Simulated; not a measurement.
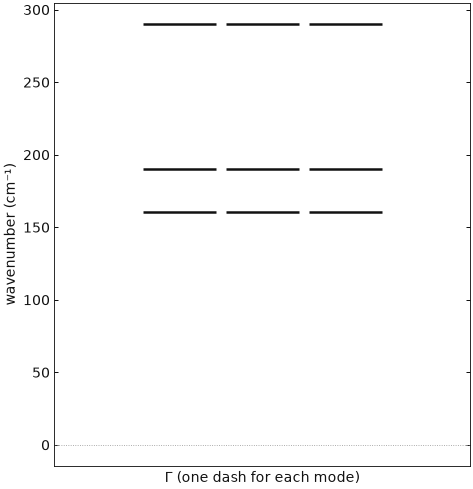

The figure shows the zone-centre optical phonon frequencies (the three acoustic modes are left out) for AlCu₃, space group Fm-3m (No. 225).

The given structure:
```cif
data_structure
_symmetry_space_group_name_H-M 'P 1'
_symmetry_Int_Tables_number 1
_cell_length_a 4.1128
_cell_length_b 4.1128
_cell_length_c 4.1128
_cell_angle_alpha 60.000
_cell_angle_beta 60.000
_cell_angle_gamma 60.000
_cell_volume 49.19
loop_
_atom_site_label
_atom_site_type_symbol
_atom_site_fract_x
_atom_site_fract_y
_atom_site_fract_z
_atom_site_occupancy
Al1 Al 0.00000 0.00000 0.00000 1
Cu1 Cu 0.50000 0.50000 0.50000 1
Cu2 Cu 0.25000 0.25000 0.25000 1
Cu3 Cu 0.75000 0.75000 0.75000 1
```

Method: harmonic phonon frequencies at the zone centre with atoms at rest in the given cell, without the long-range term of polar modes, the three translations left out, imaginary frequencies are negative; plane waves with PAW datasets, Γ-centred k mesh. Level: PBE, no spin polarisation.

```json
{"setting": "wave cutoff", "value": "420 eV"}
{"setting": "k mesh", "value": "12×12×12"}
{"setting": "occupations", "value": "Fermi–Dirac"}
{"setting": "smearing width", "value": "0.15 eV"}
{"setting": "volume relative to the relaxed cell", "value": "0.98"}
{"setting": "phonon method", "value": "linear response"}
```

Are there unstable modes?

No frequency is imaginary, so the structure is stable to these displacements (zone-boundary modes weren't tested here).

Where does the highest mode lie?

The highest mode lies at 290.3 cm⁻¹.

List the optical modes with their degeneracies.

160.3 (×3), 190.4 (×3), 290.3 (×3) cm⁻¹.

Caveats: metal sensitive to the k mesh.

The PBE phonon run behind this took 99 s of wall time on one thread of Intel Xeon at 2.7 GHz, with a peak memory of 1.2 GiB. Launch command: `dft run input.yaml --threads 1 --pin off --max-ram 3072MiB --backend cpu --events-out ev --progress --plain --runs-dir out`. The host was shared, and the program was a development build.
